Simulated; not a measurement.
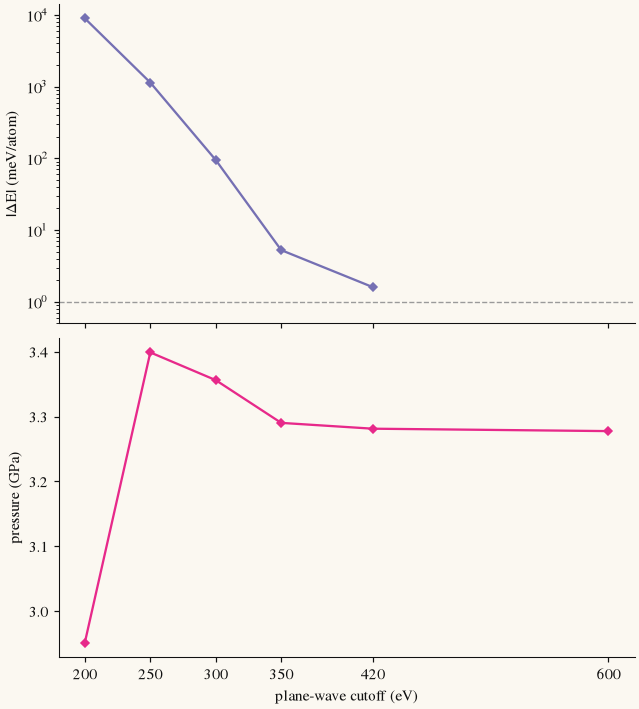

Convergence test: the plane-wave cutoff (density cutoff scaled with it) is varied and all else is held.
The run: HgTe (P1, 6 atoms in the cell), by DFT PBE, scalar-relativistic, plane waves, PAW; 6×6×4 k-mesh, Gaussian smearing of 0.02 eV.
ΔE is the free energy less its value at the largest setting, 600 eV.
Dashed lines or grey bands mark the tolerance: 1 meV/atom.
The pressure holds the program's Pulay correction for the finite basis; without it, low cutoffs would be much further off.
The atoms sit off their equilibrium sites.

### What is enough for the free energy to 1 meV/atom?

The free energy at the last setting but one, 420 eV, is still more than 1 meV/atom from the largest setting's value, so the scan doesn't show it converged. It is off by 8900 meV/atom at 200 eV, 95 meV/atom at 300 eV and 1.6 meV/atom at 420 eV (always above it). The smaller bases give higher energies, which fall towards the limit as the basis grows.

### How does the pressure behave (tolerance 0.1 GPa)?

The pressure is within 0.1 GPa of the largest setting's value from 300 eV on. It is 2.95 GPa at 200 eV, 3.40 GPa at 250 eV and 3.28 GPa at 600 eV.

Timing: 6 timed runs behind this (PBE single point; inputs of 6 atoms) took 28 s to 1.8 min of wall time each (median 44 s), on one thread of Intel Xeon at 2.7 GHz. Launch command: `dft run input.yaml --threads 1 --pin off --max-ram 2560MiB --backend cpu --events-out ev --progress --plain --runs-dir out`. The hosts were shared, so the times are rough. The program was a development build.
